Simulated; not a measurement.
```
Ce N
1.0
     2.51375    0.00000   -2.51375
     0.00000    2.51375    2.51375
    10.05501  -10.05501   10.05501
Ce N
6 6
Direct
  0.66667 0.33333 0.33333
  0.33333 0.66667 0.66667
  0.00000 0.00000 0.00000
  0.66667 0.33333 0.83333
  0.00000 0.00000 0.50000
  0.33333 0.66667 0.16667
  0.00000 0.00000 0.75000
  0.66667 0.33333 0.08333
  0.33333 0.66667 0.41667
  0.66667 0.33333 0.58333
  0.33333 0.66667 0.91667
  0.00000 0.00000 0.25000
```

Space group Fm-3m; computed pressure about 18 GPa in this cell; the SCF solution may not be the lowest one; Hubbard U of 4.05 eV on Ce f only; spin-polarised.

Theory: DFT, PAW plane waves, r2SCAN+U.

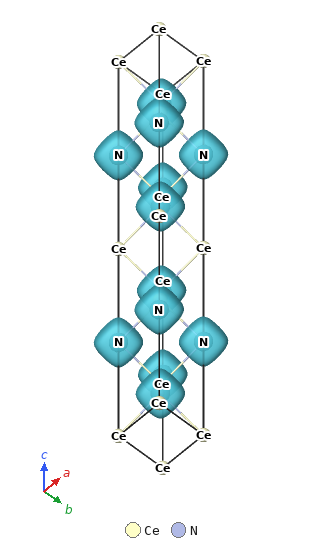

CeN. Isosurface of the ELF at 0.65 (cyan), seen at an oblique angle. Only the valence region is drawn (cores and ρ < 0.01 e/Å³ removed). Sticks mark near contacts.

Core electrons are frozen (PAW), and the valence fields are smoothed inside the atomic spheres.

What do the ELF domains correspond to?

The ELF exceeds this value in six regions wrapped around N (the valence shell of each), counted in one cell of 12 atoms. Regions shared between cells count once. Along the contacts the grid gives the following. Ce–N (2.51 Å): the ELF peaks at about 0.80 in the valence shell of N, 0.7 Å from its nucleus, and drops to about 0.20 between the two atoms: no shared electron pair shows on this line.

Time and hardware: the run behind this (4 atoms in its input) took 98 s (wall time) on one thread (processor not recorded). Command: `dft run input.yaml --threads 1 --pin off --max-ram 2560MiB --backend cpu --events-out ev --progress --plain --runs-dir out`. The program was a development build.
